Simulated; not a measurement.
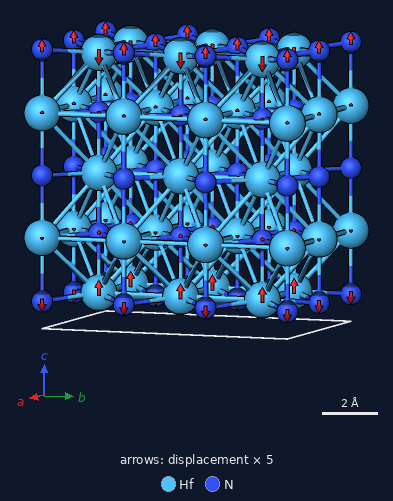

A relaxation of a slab of composition HfN (cut from the Fm-3m phase). The starting structure is drawn faded, the final one solid; red arrows show the displacements, magnified 5 times.

The picture is a ball-and-stick view of the 2 × 3 repeat of the cell, outlined in the plane, without the vacuum, seen slightly off an axis.

Case: (1 0 0) slab, atoms relaxed. The slab is the (1 0 0) face of HfN.

The calculation used DFT r2SCAN, scalar-relativistic, plane waves, PAW. (plane-wave cutoff 500 eV; k-point mesh 11 × 11 × 1; occupations gaussian; smearing width 0.1 eV; no spin polarisation; dipole correction; atoms relaxed in a fixed cell; force threshold 0.02 eV/Å; at most 60 steps)

> What did the optimiser do to the structure, and how much energy did it gain?

The largest moves relative to the structure's centre, 0.12 Å, are those of Hf atoms. By element the largest moves are Hf 0.12 Å, N 0.10 Å. The lattice vectors keep their values. Among the contacts that change: Hf–Hf 3.200 → 3.097 Å, Hf–N 2.263 → 2.174 Å, Hf–N 2.263 → 2.338 Å, Hf–N 2.263 → 2.229 Å. Bond angles that change, for instance: Hf–N–Hf 180.0° → 168.8°, Hf–N–Hf 90.0° → 84.4°, Hf–N–Hf 180.0° → 177.0°. The energy falls by 0.319 eV per cell of the calculation in 5 geometry steps. Largest force component: 1.6 eV/Å at the start, 0.018 eV/Å at the end.

Limits of the set-up: the cell has an odd number of electrons but was run without spin polarisation.

Cost: the r2SCAN relaxation behind this (10 atoms in its input) took 7.3 min on one thread (processor not recorded). The program was a development build.
